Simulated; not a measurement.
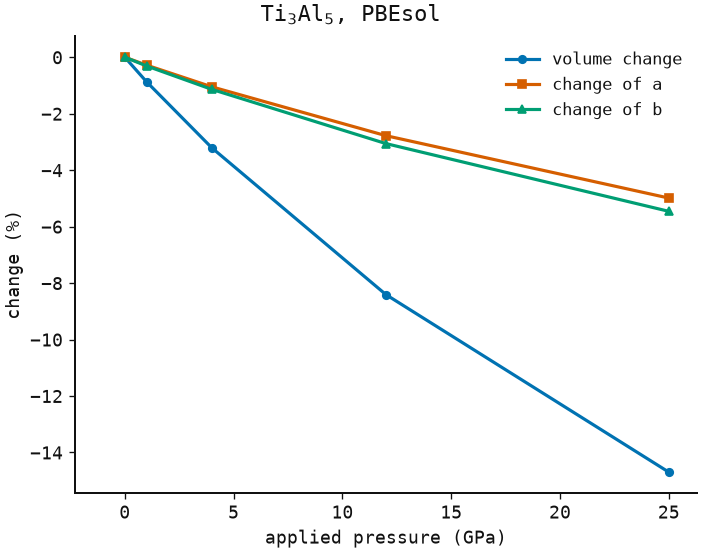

The picture above shows the volume change, change of a and change of b against applied pressure for Ti₃Al₅, space group Pmmm (No. 47).

Cell as given: a = 3.885 Å, b = 4.002 Å, c = 8.052 Å, α = 90.00°, β = 90.00°, γ = 90.00°; 8 atoms.

Computed with an electronic-structure code: volume, enthalpy and cell of a crystal along a series of hydrostatic pressures at zero temperature, keeping its symmetry; changes are against the given cell; the k mesh follows the cell and the gap; plane waves with PAW datasets, Γ-centred k mesh. Level: PBEsol, no spin polarisation.

```csv
setting,value
wave cutoff,420 eV
occupations,Gaussian
k mesh at zero pressure,10×10×6
smearing width at zero pressure,0.1 eV
```

The point at applied pressure −1 GPa is left out of the plot. What does the calculation give there?

```
applied pressure (GPa)  volume change (%)  change of a (%)  change of b (%)
                    -1               0.82             0.26             0.29
```

Cost: 6 timed runs behind this (inputs of 8 atoms) took 54 to 78 s of wall time each (median 57 s), on 2 threads of AMD EPYC 7R43 (Zen 3) or Arm Neoverse V1. Of these: PBEsol cell relaxation, 78 s. The hosts were shared with other jobs. The program was a development build.
